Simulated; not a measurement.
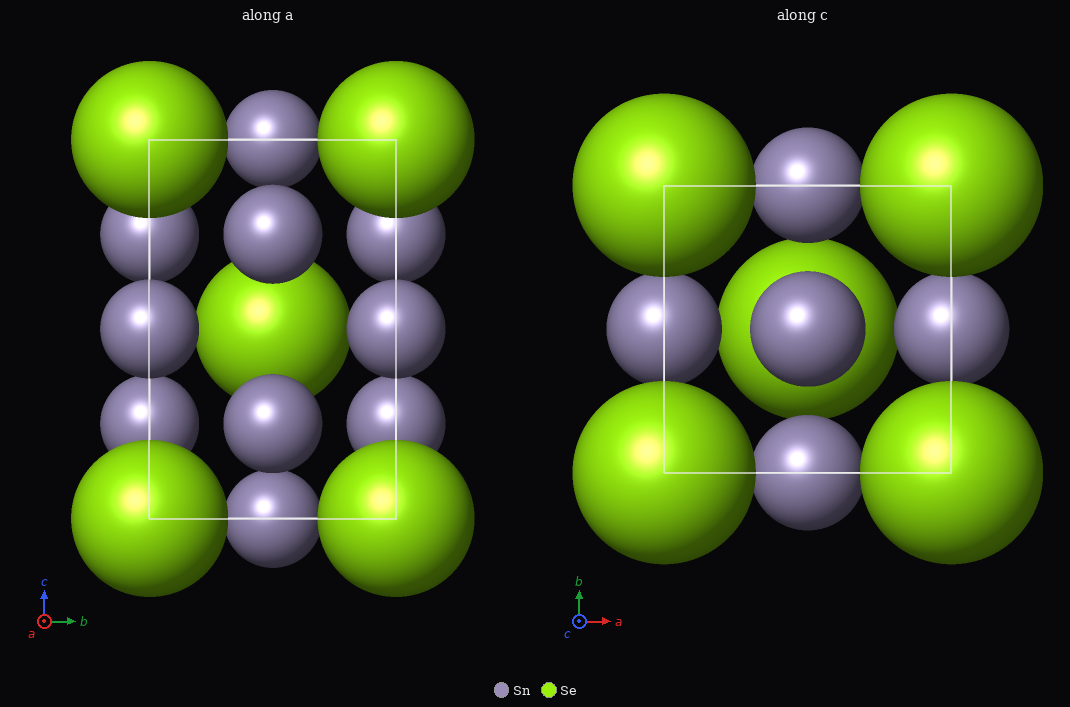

Crystal structure, space-filling style, seen along the a axis and along the c axis. The wireframe shows the conventional unit cell.

Sn3Se, space group I4/mmm (No. 139), a = 5.17 Å, b = 5.17 Å, c = 7.96 Å, α = 90.00°, β = 90.00°, γ = 90.00°.

Level of theory and settings: unnamed code, DFT PBEsol, scalar-relativistic, plane waves, PAW, a kinetic-energy cutoff of 420 eV, k-points about 0.12 Å⁻¹ apart, Gaussian smearing of 0.15 eV, no spin polarisation.

Classify it as metallic or gapped, with the value.

No gap: in this calculation bands cross the Fermi level.

What is the computed pressure?

The computed pressure is -3.9 GPa (stretched: it would shrink).

The initial geometry was a structure listed in the Materials Project. The cell was then strained or its atoms displaced on purpose. It went into a calculation with the program.

The PBEsol single point behind this (4 atoms in its input) took 21 s of wall time on one thread of Intel Xeon 6975P-C (Granite Rapids), with a peak memory of 0.71 GiB. The host was shared with other jobs. The program was a development build.
